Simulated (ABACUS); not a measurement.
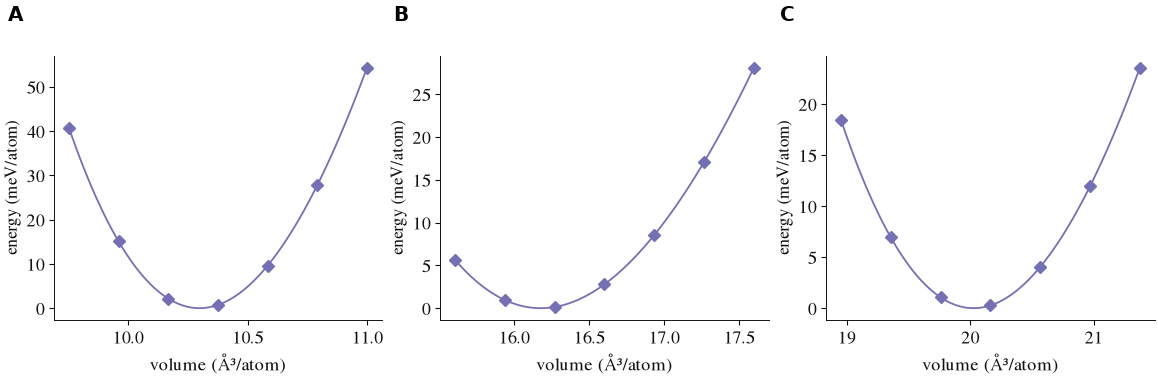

Each panel shows the energy against volume for one of these solids: Al, Fm-3m (No. 225); Si, Fd-3m (No. 227); WC, P-6m2 (No. 187).

Method: DFT in plane waves or numerical atomic orbitals with pseudopotentials, no spin polarisation; energies at scaled volumes of the given cell, shape and fractions fixed, counted from the fit's minimum, third-order Birch-Murnaghan fit (ABACUS 3.10.1). Level: PBEsol.

Q: Which panel belongs to which solid?

A: A is WC (energy from 0.73 meV/atom to 54.28 meV/atom, V0 10.3 Å³/atom, B0 411 GPa); B is Al (energy from 0.14 meV/atom to 28.08 meV/atom, V0 16.18 Å³/atom, B0 84.1 GPa); C is Si (energy from 0.26 meV/atom to 23.55 meV/atom, V0 20.03 Å³/atom, B0 93.4 GPa).

For WC, limits of the calculation: the atomic fractions, and in a volume scan the shape, are frozen while scaling, which makes layered, chain and framework solids too stiff.

Run times: 24 timed runs behind this (PBEsol equation of state) took 0.71 to 34 s of wall time each (median 0.98 s), on 4 MPI ranks of AMD EPYC 9R45 (Zen 5) or Intel Xeon 6975P-C (Granite Rapids). The hosts were shared with other jobs, which can slow a run.
